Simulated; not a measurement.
# Fermi surface of SnAs (Fm-3m)

The calculation's input:

```yaml
crystal:
  lattice:
    - [0.0, 2.8405, 2.8405]
    - [2.8405, 0.0, 2.8405]
    - [2.8405, 2.8405, 0.0]
  atoms:
    - { symbol: Sn, position: [0.0, 0.0, 0.0] }
    - { symbol: As, position: [0.5, 0.5, 0.5] }
basis:
  ecutwfc: 420
kpoints:
  mp_grid: { grid: [12, 12, 12] }
hamiltonian:
  xc: lda
scf:
  occupations: { method: gaussian, width: 0.05 }
output:
  forces: true
  eigenvalues: true
  eigenstates:
    nscf_kmesh: { grid: [34, 34, 34] }
    top_band: c6
    de_dk: true
    localisation: true
  stress: true
checkpoint:
  write: ck
  compress: false
  write_wavefunctions: false
  write_every: 100000
```

Command:

```sh
dft run input.yaml --threads 1 --pin off --max-ram 3072MiB --backend cpu --events-out ev --progress --plain --runs-dir out
```

All numbers here come from an electronic-structure code, DFT LDA, scalar-relativistic, plane waves, PAW; levels and slopes on a dense k mesh at the converged density. No spin polarisation. k mesh for the levels: 34×34×34. Cell and positions as given, without relaxation.

Part 1: The sheets

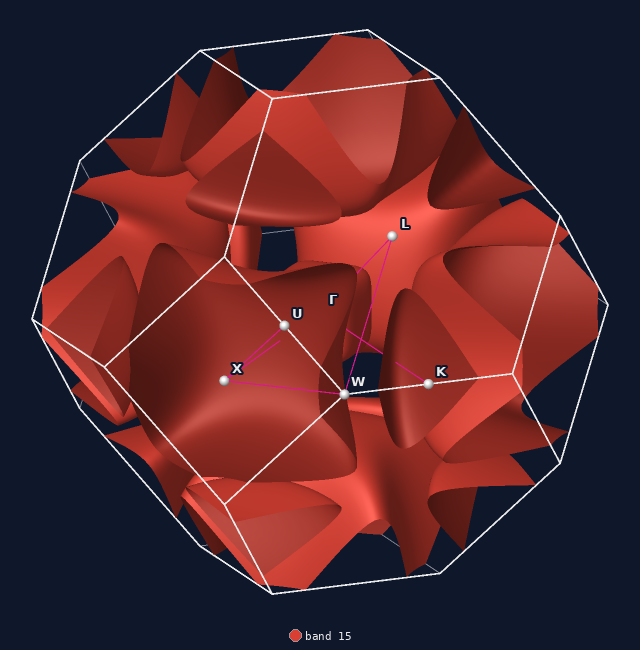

Computed Fermi surface of this crystal. One band crosses. The brighter face of a sheet looks towards empty states.

Summarise the topology of this Fermi surface.

Answer. One band crosses the Fermi level; this is a three-dimensional metal.

Band 15: three electron pockets centred at X (each 16 % of the zone) and one electron pocket centred at Γ (0.87 % of the zone). A pocket cut by a face of the zone is counted once with the part on the opposite face.

How large are the density of states and the plasma frequency?

Answer. The density of states at the Fermi level is 0.62 states/eV per primitive cell. The intraband plasma frequency is 8.8 eV in all directions.

Part 2: Speeds

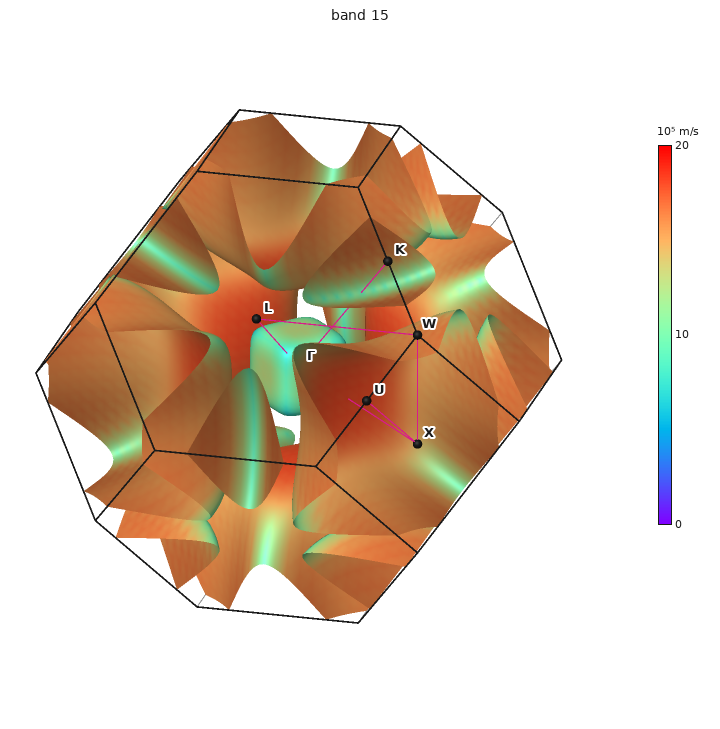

Fermi surface of this crystal, coloured by the Fermi speed.

How fast are the electrons on each sheet?

Answer. Band 15: 9.9 to 18 × 10⁵ m/s over most of the sheet, 15 × 10⁵ m/s on average over states.

Part 3: Cuts and bands

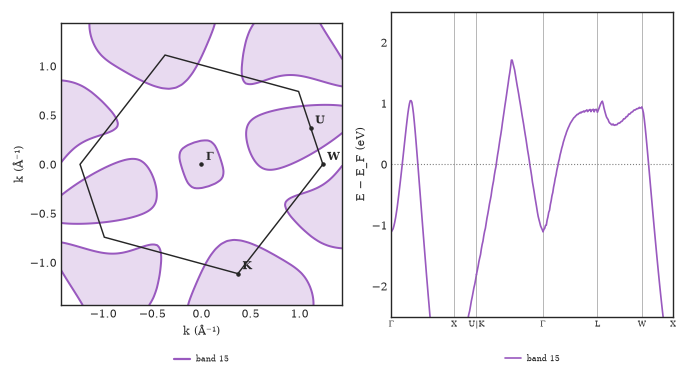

This crystal: cut through the Fermi surface in the plane through Γ, W and U, filled states shaded, and the bands that cross the Fermi level.

Give each band's level at the labelled points, in eV from the Fermi level.

Answer.
```tsv
band	Γ	X	L
band 15	−1.10	below	+0.86
```

Negative values are filled states; "above" and "below" lie outside the plotted window.

Part 4: Weight on the atoms

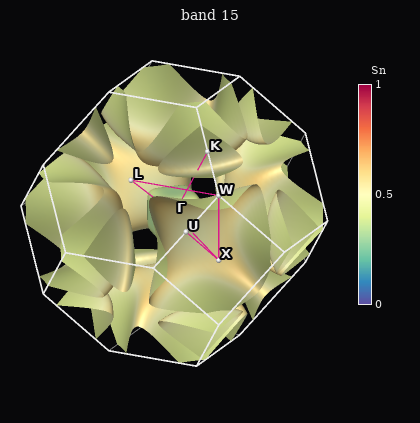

Fermi surface of this crystal, coloured by the weight of the states on Sn (Voronoi cells).

On which elements do the states at the Fermi level lie?

Answer. Band 15: As (53 %) and Sn (47 %).

Part 5: Quantum oscillations

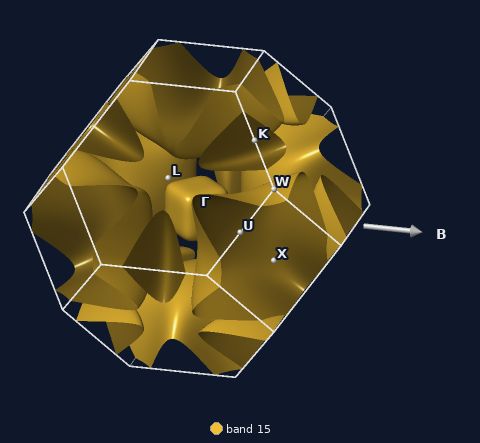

A band of this crystal with a closed pocket at the Fermi level (other bands may have more); the arrow B points along ⟨110⟩. One band crosses. The brighter face of a sheet looks towards empty states. Conventional cell: a = 5.68 Å, b = 5.68 Å, c = 5.68 Å, α = 90.00°, β = 90.00°, γ = 90.00°.

Estimate the largest cross-section normal to ⟨110⟩, and the quantum-oscillation frequency for a field along ⟨110⟩, of the pocket of band 15 at Γ.

Answer. The electron pocket of band 15 at Γ: about 0.17 Å⁻², so F = ħA/2πe ≈ 1.7 kT; it holds 0.017 electrons per cell.

Spin-orbit coupling is left out; with Sn it can split, shift or remove sheets. Necks and pockets thinner than about two mesh steps aren't resolved, so separate pockets may in truth be joined.

Time for the whole run: 35 s on 1 thread of Arm Neoverse V2 (shared host), peak memory 0.69 GiB.
